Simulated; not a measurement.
Input

```
crystal:
  lattice:
    - [5.46539507, 0.0, 0.0]
    - [0.0, 5.46539507, 0.0]
    - [0.0, 0.0, 5.46539507]
  atoms:
    - { symbol: Si, position: [0.25261521, 0.25261521, 0.25261521] }
    - { symbol: Si, position: [0.0, 0.5, 0.5] }
    - { symbol: Si, position: [0.5, 0.5, 0.0] }
    - { symbol: Si, position: [0.5, 0.0, 0.5] }
    - { symbol: Si, position: [0.74738479, 0.25261521, 0.74738479] }
    - { symbol: Si, position: [0.74738479, 0.74738479, 0.25261521] }
    - { symbol: Si, position: [0.25261521, 0.74738479, 0.74738479] }
    - { symbol: Ge, position: [0.0, 0.0, 0.0] }
basis:
  ecutwfc: 420
kpoints:
  mp_grid: { grid: [8, 8, 8] }
hamiltonian:
  xc: pbe
scf:
  occupations: { method: gaussian, width: 0.02 }
output:
  forces: true
  stress: true
  eigenvalues: true
  write_density: true
  write_potential: true
  elf: true
  volumetric_format: npy
relax:
  adjacent_minimum: "off"
  f_tol: 0.005
  max_steps: 80
  cell: { stress_tol: 0.05 }
```

Command:

```sh
dft run input.yaml --threads 4 --pin off --max-ram 10240MiB --backend cpu --events-out ev --progress --plain --runs-dir out
```

Below, planes, directions and counts refer to the conventional cell (a = 5.50 Å, b = 5.50 Å, c = 5.50 Å, α = 90.00°, β = 90.00°, γ = 90.00°).

The fields are those of the run's last geometry, not of the input's.

Space group P-43m; a cell that goes back to a database of computed crystals (as listed there, or changed since), not necessarily the ambient phase.

Method: DFT PBE, scalar-relativistic, plane waves, PAW.

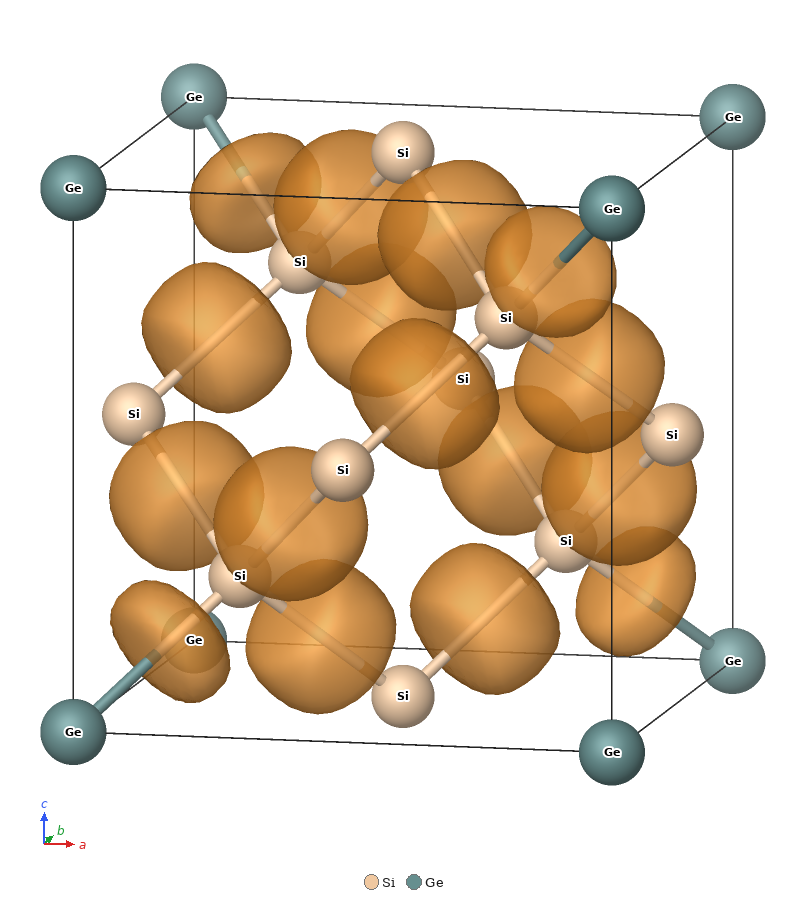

Si7Ge. Isosurface of the electron localisation function at 0.75 (orange), seen slightly off an axis. Core shells and regions of very low density are left out. Sticks mark near contacts.

Core electrons are frozen (PAW), and the valence fields are smoothed inside the atomic spheres.

Question: What do the ELF domains correspond to?

Answer: The surface consists of four regions between bonded Ge–Si atoms (shared pairs) and twelve regions between bonded Si–Si atoms (shared pairs), counted in one cell of 8 atoms. Regions shared between cells count once. Along the contacts the grid gives the following. Si–Si (2.37 Å): the ELF peaks at about 0.95 between the atoms (a covalent bond). Si–Ge (2.41 Å): the ELF peaks at about 0.95 between the atoms; a covalent bond.

Question: Metal or insulator at this level of theory?

Answer: It is gapped, with a Kohn–Sham gap of 0.42 eV at the computed k-points, an upper bound to the gap of this method.
